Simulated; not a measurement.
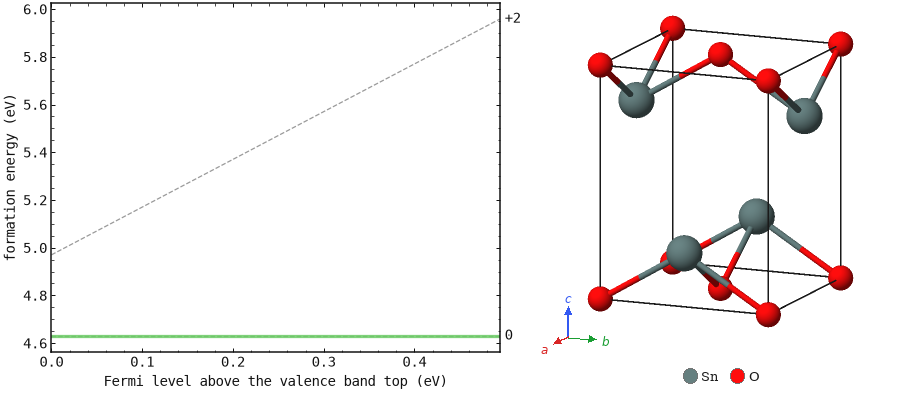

Formation energy of each charge state against the Fermi level for interstitial (added C) in SnO. The thick line follows the lowest charge state; the axis spans the host's computed gap. The cell is drawn beside the plot.

Of the charges run, 0 is the lowest at every Fermi level in the gap, so no transition level between them lies inside it. Of the charges run, the lowest is 0 at the valence band top, 0 at mid-gap and 0 at the conduction band bottom, 0.49 eV higher. With the Fermi level at mid-gap the formation energy is 4.6 eV against the elements' standard states.

Method: charge states of a point defect in a periodic supercell, each relaxed, energies over the elements' standard states with the Fermi level at the host's valence band top, point-charge and potential alignment terms added, no band filling term, levels over that top; plane waves with PAW datasets; energies extrapolated to zero smearing. Level: PBE, no spin polarisation.

- host atoms in supercell: 32
- wave cutoff: 420 eV
- k mesh: 3×3×3
- occupations: Gaussian
- smearing width: 0.02 eV
- k shift: (0, 0, 0) (mesh steps)
- start displacement: 0.06 Å
- defect kind: interstitial
- added element: C
- defect place: (0, 0.5, 0.7083) (fraction of the host cell vector)
- host gap: 0.494 eV
- static dielectric xx yy zz: (22.13, 22.13, 11.77)

The given structure:
```xyz
4
Lattice="3.8683 0.0000 0.0000 0.0000 3.8683 0.0000 0.0000 0.0000 5.0662" Properties=species:S:1:pos:R:3 pbc="T T T"
Sn    0.0000    1.9342    1.1591
Sn    1.9342    0.0000    3.9071
O     1.9342    1.9342    0.0000
O     0.0000    0.0000    0.0000
```

Caveats: a crossing between the sampled k points may be missed; charged cell in a neutralising background; coarse k mesh; odd k mesh can miss points on the zone edge; potential alignment in doubt; random start near the defect, other minima possible; small supercell.

Wall times: PBE single point (32 atoms), 25 s on 4 threads of Intel Xeon at 2.5 GHz (Skylake/Cascade Lake); PBE relaxation (2 runs, 33 atoms), 11 to 26 min each on 4 threads of Intel Xeon Platinum 8375C (Ice Lake). Launch command: `dft run input.yaml --threads 4 --pin off --max-ram 10240MiB --backend cpu --events-out ev --progress --plain --runs-dir out`. This isn't a like-for-like benchmark. The machines were shared with other jobs. The program was a development build.
